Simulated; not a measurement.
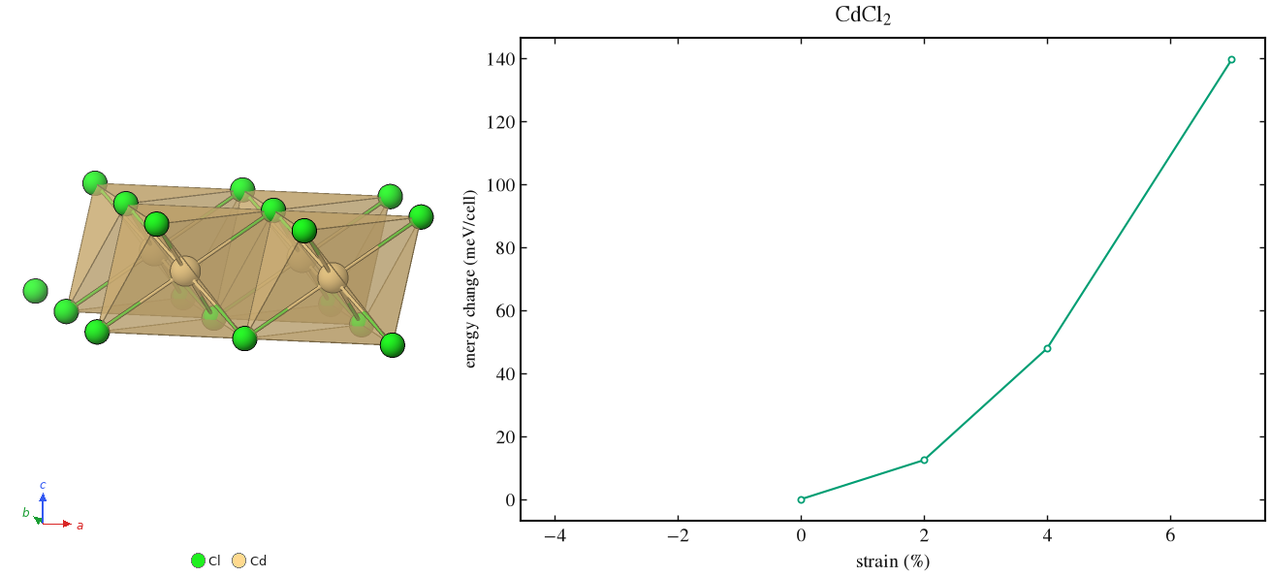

Plotted: energy change against strain for CdCl₂ (a slab or sheet, periodic in two directions). The slab (repeated in the plane, vacuum cut away) is drawn beside the plot.

The given structure:
```xyz
3
Lattice="3.8484 0.0000 0.0000 -1.9242 3.3328 0.0000 0.0000 0.0000 31.7569" Properties=species:S:1:pos:R:3 pbc="T T T"
Cl    0.0000    0.0000   14.4230
Cd    1.9242    1.1109   15.8785
Cl    0.0000    2.2219   17.3339
```

How it was computed, with an electronic-structure code: a free-standing sheet under strain in its plane, atoms relaxed at each strain, energy counts from the given unstrained cell, the sheet is isolated along c, plane waves with PAW datasets, Γ-centred k mesh. Level: PBE with D3(BJ), no spin polarisation.

- wave cutoff: 420 eV
- k mesh: 9×9×1
- occupations: Gaussian
- smearing width: 0.02 eV
- boundary: isolated
- strain kind: biaxial

The points at strain −4 % and −2 % are left out of the plot. What values does the calculation give there?

```json
{"strain (%)": "-4", "energy change (meV/cell)": "54"}
{"strain (%)": "-2", "energy change (meV/cell)": "13"}
```

Limits of the calculation: odd k mesh can miss points on the zone edge.

Wall time of the runs with 3 atoms in the input: PBE+D3(BJ) relaxation (5 runs), 47 to 67 s each; PBE+D3(BJ) cell relaxation, 68 s. They ran on one thread (processor not recorded). Each time covers all that its run computed. The program was a development build.
